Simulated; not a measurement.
## Run report: Ir, geometry relaxation (part 2 of 2)

The same run, continued: Ir (slab, 4 atoms in the cell); DFT r2SCAN, scalar-relativistic, plane waves, PAW, no spin polarisation; cutoff 500 eV, 12×12×1 k-mesh, Gaussian smearing of 0.1 eV. The structure derives from an entry of the Crystallography Open Database. The input holds or restrains some coordinates. It belongs to a series of runs on one base structure; here: clean slab, lower half held.

Geometry of the input (Å; fractional positions):
```
2.7183  0.0000  0.0000
-1.3591  2.3541  0.0000
0.0000  0.0000  23.6584
Ir 0.6667  0.3333  0.3593
Ir 0.3333  0.6667  0.4531
Ir 0.0000  0.0000  0.5469
Ir 0.6667  0.3333  0.6407
```

## What the program printed, continued
```
SCF iter   1: F=—  HF=-47792.920411 eV  |F-HF|=—  |Δ(HF+E_count)|=         —  Δρ=4.78e-4  dr2=3.05e-3  dr2_τ=6.75e-3  ethr=3.29e-6  p=0.001 e·Å  D=1.21e-3 V/Å  ΔV_dip=-0.03 eV  dr2_dipole=1.48e-3  V_vac-E_F(+/−)=5.47/5.50 eV  ⟨swp⟩=2.7  Hψ=1619  notcnv=0  defer=11
efield: sawtooth ramp at fractional position 0.9800 (handed on by an earlier solve), width 0.0400; the density the first Hamiltonian is built on has a dipole p = 0.001 e·Å; the dipole correction subtracts the counter field D = 1.21e-3 V/Å, which shifts the + side's vacuum level by -0.03 eV against the − side's; the planar-averaged density in the ramp window peaks in size at 1.5e-5 e/Å³
preconditioner: auto → LDOS  [metal: Δε(μ)=0.085 eV  Ē_g=6.606 eV  σ=0.100 eV  W_gap=0.45  n_scr=16 (ndim 8)  ℏωp=18.1 eV  f_vac=0.567  D(μ)=4.40/eV (n_scr^D=16)  β→1.0]
SCF iter   2: F=—  HF=-47792.922972 eV  |F-HF|=—  |Δ(HF+E_count)|=   2.56e-3  Δρ=4.22e-4  dr2=7.79e-4  dr2_τ=3.45e-5  ethr=3.29e-6  p=-0.000 e·Å  D=-1.48e-4 V/Å  ΔV_dip=0.00 eV  dr2_dipole=1.98e-4  V_vac-E_F(+/−)=5.50/5.49 eV  ⟨swp⟩=2.0  Hψ=1227  notcnv=0  defer=11
SCF iter   3: F=—  HF=-47792.922865 eV  |F-HF|=—  |Δ(HF+E_count)|=   1.06e-4  Δρ=1.67e-4  dr2=7.07e-5  dr2_τ=5.21e-6  ethr=1.15e-6  p=0.000 e·Å  D=4.90e-4 V/Å  ΔV_dip=-0.01 eV  dr2_dipole=1.96e-5  V_vac-E_F(+/−)=5.48/5.49 eV  ⟨swp⟩=2.0  Hψ=1073  notcnv=0  defer=11
SCF iter   4: F=—  HF=-47792.922926 eV  |F-HF|=—  |Δ(HF+E_count)|=   6.01e-5  Δρ=5.29e-5  dr2=1.46e-5  dr2_τ=5.82e-7  ethr=1.04e-7  p=0.001 e·Å  D=8.68e-4 V/Å  ΔV_dip=-0.02 eV  dr2_dipole=1.27e-6  V_vac-E_F(+/−)=5.47/5.49 eV  ⟨swp⟩=2.1  Hψ=1137  notcnv=0  defer=11
SCF iter   5: F=—  HF=-47792.922923 eV  |F-HF|=—  |Δ(HF+E_count)|=   2.03e-6  Δρ=1.55e-5  dr2=6.61e-7  dr2_τ=5.46e-8  ethr=2.14e-8  p=0.001 e·Å  D=1.01e-3 V/Å  ΔV_dip=-0.02 eV  dr2_dipole=4.62e-8  V_vac-E_F(+/−)=5.47/5.50 eV  ⟨swp⟩=2.0  Hψ=1165  notcnv=0  defer=11
SCF iter   6: F=—  HF=-47792.922924 eV  |F-HF|=—  |Δ(HF+E_count)|=   1.13e-7  Δρ=7.13e-6  dr2=1.38e-7  dr2_τ=9.69e-9  ethr=1.47e-10  p=0.001 e·Å  D=1.08e-3 V/Å  ΔV_dip=-0.03 eV  dr2_dipole=1.69e-8  V_vac-E_F(+/−)=5.47/5.50 eV  ⟨swp⟩=17.8  Hψ=7358  notcnv=0
SCF iter   7: F=-47792.922924 eV  HF=-47792.922924 eV  |F-HF|=1.55e-8  |Δ(HF+E_count)|=   6.84e-8  Δρ=2.63e-6  dr2=1.29e-8  dr2_τ=1.13e-9  ethr=1.47e-10  p=0.001 e·Å  D=1.09e-3 V/Å  ΔV_dip=-0.03 eV  dr2_dipole=8.33e-10  V_vac-E_F(+/−)=5.47/5.50 eV  ⟨swp⟩=13.1  Hψ=6288  notcnv=0
SCF 4 converged in 7 iterations: F = -47792.922924 eV  dr2 = 1.29e-8
relax step   4: F+E_penalty+E_count = -47792.92292368 eV  Δ(F+E_penalty+E_count) = -1.323e-4 eV  max|allowed force component| = 9.449e-3 eV/Å  Δτ_max = 0.0057 Å  (7 SCF iters, accepted)
iter 1 solved again at ethr=1.88e-11 eV; its pass at ethr=3.10e-3 eV (dr2=1.28e-8 eV) is discarded
SCF iter   1: F=—  HF=-47792.922924 eV  |F-HF|=—  |Δ(HF+E_count)|=         —  Δρ=2.63e-6  dr2=1.29e-8  dr2_τ=1.13e-9  ethr=1.88e-11  p=0.001 e·Å  D=1.09e-3 V/Å  ΔV_dip=-0.03 eV  dr2_dipole=8.33e-10  V_vac-E_F(+/−)=5.47/5.50 eV  ⟨swp⟩=1.0  Hψ=2503  notcnv=0
efield: sawtooth ramp at fractional position 0.9800 (kept from the solve that this one continues, or follows in the run), width 0.0400; the density the first Hamiltonian is built on has a dipole p = 0.001 e·Å; the dipole correction subtracts the counter field D = 1.09e-3 V/Å, which shifts the + side's vacuum level by -0.03 eV against the − side's; the planar-averaged density in the ramp window peaks in size at 1.5e-5 e/Å³
preconditioner: auto → LDOS  [metal: Δε(μ)=0.084 eV  Ē_g=6.607 eV  σ=0.100 eV  W_gap=0.44  n_scr=16 (ndim 8)  ℏωp=18.1 eV  f_vac=0.567  D(μ)=4.38/eV (n_scr^D=16)  β→1.0]
SCF iter   2: F=-47792.922924 eV  HF=-47792.922924 eV  |F-HF|=1.09e-8  |Δ(HF+E_count)|=   2.55e-8  Δρ=1.53e-6  dr2=1.46e-8  dr2_τ=3.84e-10  ethr=1.88e-11  p=0.001 e·Å  D=1.09e-3 V/Å  ΔV_dip=-0.03 eV  dr2_dipole=3.28e-10  V_vac-E_F(+/−)=5.47/5.50 eV  ⟨swp⟩=12.3  Hψ=5948  notcnv=0
SCF 5 converged in 2 iterations: F = -47792.922924 eV  dr2 = 1.46e-8
```

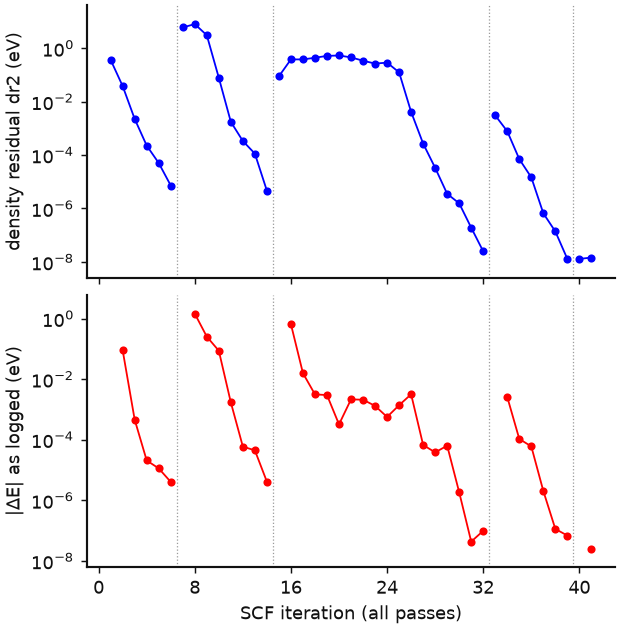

**Figure 1.** Convergence of the self-consistent field: density residual dr2 and size of the energy change against the SCF iteration. Dotted lines part the SCF passes that the log prints in full.

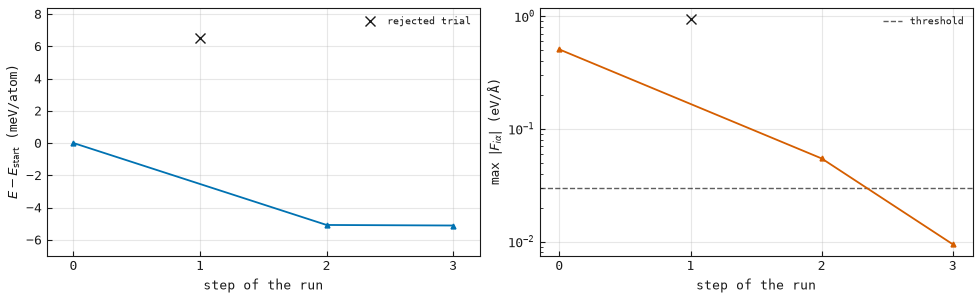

**Figure 2.** Progress of the restrained relaxation, step by step (the first geometry is step 0 here and step 1 in the log).

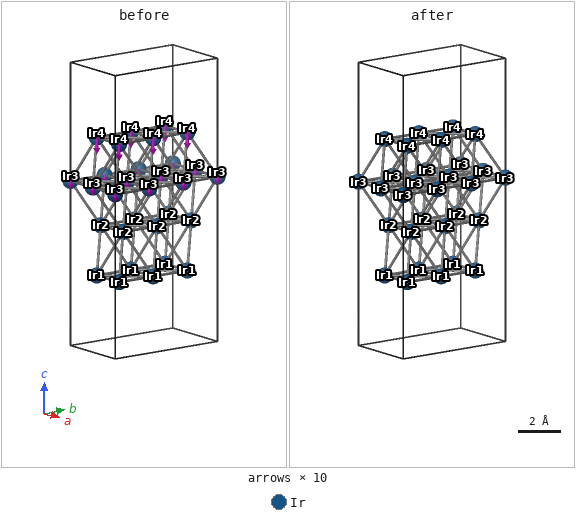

**Figure 3.** Before (left) and after (right) the restrained relaxation, at one scale (ball-and-stick view of the 2 × 3 repeat of the cell, with the vacuum cut short, seen slightly off an axis). The pink arrows give the displacements, magnified 10 times. After 3 geometry steps the energy has fallen by 5.1 meV per atom. Largest force component left free by the constraints: 0.51 eV/Å at the start, 0.0094 eV/Å at the end. The line search rejected the trial step at point 1 (counted from 0) and went back. The atom that moves furthest is Ir4 (0.081 Å). The cell doesn't change. Distances before and after: Ir3–Ir4 2.718 → 2.684 Å, Ir2–Ir3 2.718 → 2.686 Å. (Atoms are counted from 1 in the order of the input.)

```
WARN: The output density's exchange-correlation potential varies sharply where the density is thin. Do not read a vacuum level from v_tot or v_xc, or from such a field of the output density. On a cell that repeats whose density bears no net charge and no dipole along the vacuum's axis use v_es (v_loc + v_h of the components); under efield.dipole_correction with no amplitude use v_es + v_field, which holds any external_charges[].barrier, or the levels of the report's work_function block, which leave it out; under a non-zero efield.amplitude the vacuum is tilted and has no level; on a cell that repeats and bears such a dipole with no correction it is tilted too, and efield.dipole_correction with no amplitude gives each side of its ramp a level where efield: is served; in a cell that repeats whose density bears a net charge (total_charge, or a fill off its count) it is curved and has none; of a slab under crystal.periodic whose density bears no net charge use v_es, which has a level on each side, short of where the two are joined; of another it falls or rises all the way out and has none; of a slab beside external_charges read slab_vacuum_level instead, which it has where they leave it neutral. The grid or the basis barely resolves most such structure, and the values can differ between equally converged runs; as a rule a tighter scf.convergence.dr2_threshold does not remove it. Where the density itself ripples (under the LDA too) a higher basis.ecutwfc lessens it. The files hold the spikes' plane waves up to the density's cutoff. Files: v_tot_of_output_density and the like, and their columns of v_z.tsv (output.write_potential); v_xc_of_output_density and the like, and their columns of v_comp_z.tsv (output.write_potential_components). Measured: with its Gaussian average of σ = 0.25 Å subtracted twice, the exchange-correlation potential is over 0.1 eV at 2742 of the grid points where the equally averaged density (valence and model cores) is under 1e-3 e/Å³, and 0.609 eV at the most among them, at an averaged density of 5.5e-9 e/Å³. The input density's (outcome.potential() and, of a run that writes arrays, v_tot and v_xc) is over 0.1 eV, so measured, at 82 points of its own thin density, 0.183 eV at the most. See output.write_potential in the manual, Limitations
SCF converged after 2 iterations
Free energy (F): -47792.922924 eV
Harris-Foulkes:  -47792.922924 eV  (|F-HF|=1.09e-8)
Internal energy: -47792.901018 eV  (E = F + TS)
E sigma→0 (E₀):  -47792.911971 eV
Entropy (-TS):   -0.021906 eV (-5.477 meV/atom)
Fermi energy:    6.105253 eV
Dipole field:    D = 0.001121 V/Å  (p = 0.000938 e·Å, saw-weighted, corrected)
Work function:   Φ+ = 5.4689 eV   Φ− = 5.4954 eV
Levels:          The Fermi level and band energies are counted from a zero that moves with the ramp; work functions are not
--- Per-component energies (eV) ---
  E_band       = -1706.426598
  E_kinetic    = 2487.683177
  E_local      = -108849.707848  (includes V_loc(G=0)·N_el)
  E_nonlocal   = 297.107600
  E_hartree    = 53281.711283
  E_xc         = -1017.956890
  E_vxc        = -1328.944159  (∫ρ·V_xc dr)
  E_paw        = -36998.785723  (= ΣΔE_a)
  E_vpaw       = -958.845665  (= ΣTr[D̂ρ^β])
  E_aug_tail   = -0.000048  (compensation charges beyond the density's cutoff)
  E_vtau       = 82.876221  (kinetic-family band-sum trace: ∫τ·v_τ [+ j·A + Jᵃ·Aᵃ] dr)
  E_efield     = 0.000001  (sawtooth field / dipole correction)
  E_vefield    = 0.002308  (∫n·V_field dr)
  E_ewald      = 43008.315006
  E_core_change = -1.267574  (= ΣΔE_core)
  E_smearing   = -0.021906  (= −TS)
  E_closure    = 0.000000  (closes the sum)
  Σ components = -47792.922924   (vs F -47792.922924, Δ=0.00e0)
--- Forces (eV/Å), atoms counted from 1 ---
  atom   1  Ir     0.00000000    -0.00000000     0.42499582
  atom   2  Ir    -0.00000000    -0.00000000    -0.41980123
  atom   3  Ir     0.00000000     0.00000000    -0.00938845
  atom   4  Ir     0.00000000     0.00000000     0.00421794
  max |Σ_I F_I| component: 2.41e-5 eV/Å
--- Band table (eV; the first three rows and the last of 19) ---
  k-point 0: bands = ["-88.9567", "-88.8835", "-88.2998", "-88.2571", "-45.5229", "-45.0854", "-44.8799", "-44.8799", "-44.7898", "-44.7898", "-44.4284", "-44.3678", "-44.2581", "-44.2581", "-44.2185", "-44.2185", "-4.8463", "-3.2594", "-2.0928", "-1.9841", "1.9876", "2.0345", "2.0345", "2.0758", "2.2178", "2.2178", "2.8840", "2.8840", "2.9878", "3.0706", "3.0706", "4.7765", "4.7765", "5.1600", "5.1600", "5.3959", "6.1519", "6.1519", "6.3791", "6.9046", "6.9046"]
  k-point 1: bands = ["-88.9530", "-88.8806", "-88.2966", "-88.2538", "-45.5099", "-45.0930", "-44.9151", "-44.8920", "-44.8354", "-44.7990", "-44.4230", "-44.3656", "-44.3001", "-44.2683", "-44.2609", "-44.2288", "-4.5661", "-2.9847", "-1.8244", "-1.6996", "1.6210", "1.7961", "1.8835", "2.2559", "2.3838", "2.4366", "2.6809", "2.7352", "3.0734", "3.1223", "3.2814", "4.5392", "4.6028", "4.6939", "5.1826", "5.2215", "5.6456", "6.1508", "6.9253", "7.0234", "8.2563"]
  k-point 2: bands = ["-88.9428", "-88.8726", "-88.2877", "-88.2449", "-45.4752", "-45.1395", "-44.9939", "-44.9464", "-44.9249", "-44.8244", "-44.4246", "-44.4026", "-44.3801", "-44.3527", "-44.2961", "-44.2568", "-3.7940", "-2.2687", "-1.1608", "-0.9550", "0.9731", "1.3153", "1.4205", "2.3302", "2.3587", "2.5783", "2.7195", "2.8950", "3.0551", "3.5453", "3.8594", "3.8674", "4.1499", "4.5415", "4.7768", "5.2542", "6.1452", "6.1941", "6.9746", "8.1982", "9.9069"]
  k-point 18: bands = ["-88.8936", "-88.8350", "-88.2452", "-88.2023", "-45.3884", "-45.3747", "-45.3696", "-45.2221", "-45.1056", "-45.0714", "-44.6962", "-44.6689", "-44.6560", "-44.6338", "-44.3761", "-44.3177", "-0.2769", "-0.2765", "-0.2704", "0.4745", "0.5869", "0.8250", "1.0027", "2.0127", "2.0340", "2.9326", "2.9489", "2.9937", "2.9959", "4.1755", "4.6622", "4.7179", "5.9272", "6.4489", "6.5659", "6.5693", "11.9699", "12.0849", "12.0874", "12.9935", "14.0611"]
--- Relaxed structure (4 steps of the walk, 3 accepted, 0 SCFs on fresh bases) ---
  F+E_penalty+E_count = -47792.92292368 eV   max|allowed force component| = 9.449e-3 eV/Å
  atoms:
    - { symbol: Ir, position: [0.6666666666666666, 0.33333333333333337, 0.35928041380000003] }
    - { symbol: Ir, position: [0.3333333333333333, 0.6666666666666667, 0.45309347130000005] }
    - { symbol: Ir, position: [-2.474831157802166e-17, -1.8503717076008884e-17, 0.5452313708836138] }
    - { symbol: Ir, position: [0.6666666666666666, 0.33333333333333337, 0.6372772066144576] }
```

## Trajectory as extended XYZ (Å, eV, eV/Å), 4 frames, from step=1 to step=4
```
4
Lattice="2.7183 0.0000 0.0000 -1.3591 2.3541 0.0000 0.0000 0.0000 23.6584" Properties=species:S:1:pos:R:3:forces:R:3 step=1 energy=-47792.90246
Ir    1.3591    0.7847    8.5000    0.0000   0.0000   0.5069
Ir    0.0000    1.5694   10.7195    0.0000   0.0000  -0.0402
Ir    0.0000    0.0000   12.9389    0.0000   0.0000   0.0402
Ir    1.3591    0.7847   15.1584    0.0000   0.0000  -0.5069
4
Lattice="2.7183 0.0000 0.0000 -1.3591 2.3541 0.0000 0.0000 0.0000 23.6584" Properties=species:S:1:pos:R:3:forces:R:3 step=2 energy=-47792.87630 accepted=F
Ir    1.3591    0.7847    8.5000    0.0000   0.0000   0.3124
Ir    0.0000    1.5694   10.7195    0.0000   0.0000  -1.0517
Ir    0.0000    0.0000   12.8499    0.0000   0.0000  -0.2086
Ir    1.3591    0.7847   14.9635    0.0000   0.0000   0.9482
4
Lattice="2.7183 0.0000 0.0000 -1.3591 2.3541 0.0000 0.0000 0.0000 23.6584" Properties=species:S:1:pos:R:3:forces:R:3 step=3 energy=-47792.92279
Ir    1.3591    0.7847    8.5000    0.0000   0.0000   0.4213
Ir    0.0000    1.5694   10.7195    0.0000   0.0000  -0.4415
Ir    0.0000    0.0000   12.8977    0.0000   0.0000  -0.0344
Ir    1.3591    0.7847   15.0713    0.0000   0.0000   0.0546
4
Lattice="2.7183 0.0000 0.0000 -1.3591 2.3541 0.0000 0.0000 0.0000 23.6584" Properties=species:S:1:pos:R:3:forces:R:3 step=4 energy=-47792.92292
Ir    1.3591    0.7847    8.5000    0.0000   0.0000   0.4250
Ir    0.0000    1.5694   10.7195    0.0000   0.0000  -0.4198
Ir    0.0000    0.0000   12.8993    0.0000   0.0000  -0.0094
Ir    1.3591    0.7847   15.0770    0.0000   0.0000   0.0042
```

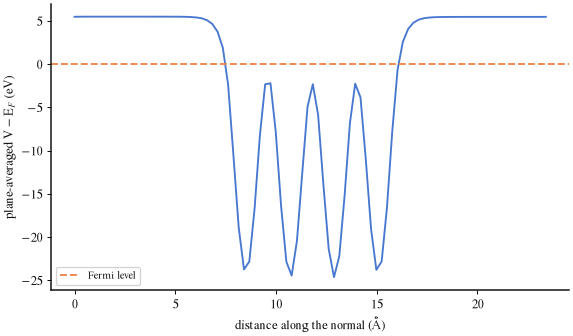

**Figure 4.** Plane average of the electrostatic potential energy of an electron across the cell, from the Fermi level. The vacuum level lies 5.47 eV above the Fermi level on the upper side and 5.50 eV on the lower.

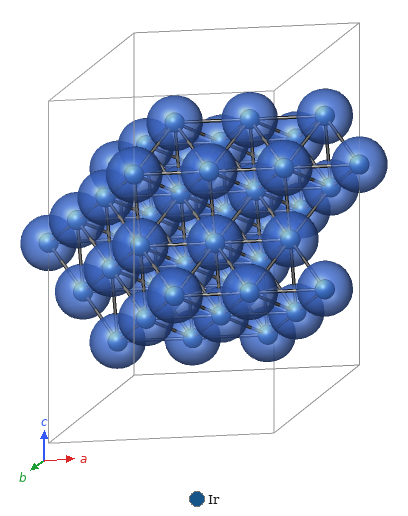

**Figure 5.** Isosurface of the valence pseudo-density at 0.8 e/Å³ (blue), seen at an oblique angle. Sticks mark near contacts. At this value the density breaks into separate islands; it holds about 75 % of the electrons treated as valence (semicore included). It is pinched off along the Ir–Ir (2.68 Å) contacts. On the grid the lowest density along these lines, outside the cores, is 0.47 e/Å³ (Ir–Ir, 2.68 Å). The plotted fields are those of the smooth pseudo-waves, so they aren't physical inside the PAW spheres.

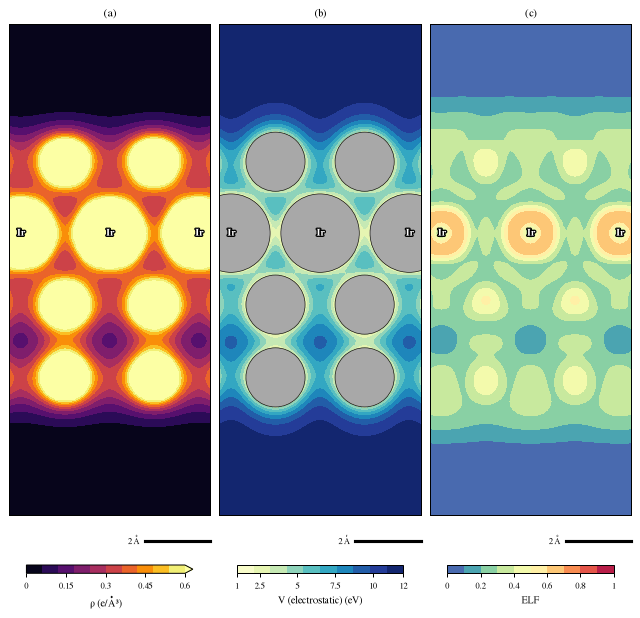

**Figure 6.** (a) valence charge density (pseudo); (b) electrostatic potential (local pseudopotential plus Hartree) felt by an electron; (c) electron localisation function on the (100) plane of the calculation cell, a cut from vacuum to vacuum. Grey discs, where drawn, cover atomic cores. The section cuts through Ir sites. The density dies away to nearly zero in the vacuum. The strong features right at Ir lie inside the PAW spheres (semicore, d or f shells) and say nothing about bonding.

Cost: a run of the r2SCAN relaxation behind this (4 atoms in its input) needed 59 s on 2 threads of Arm Neoverse V2, with a peak memory of 0.71 GiB. Launch command: `dft run input.yaml --threads 2 --pin off --max-ram 5120MiB --backend cpu --events-out ev --progress --plain --runs-dir out`. The host was shared with other jobs. The program was a development build.
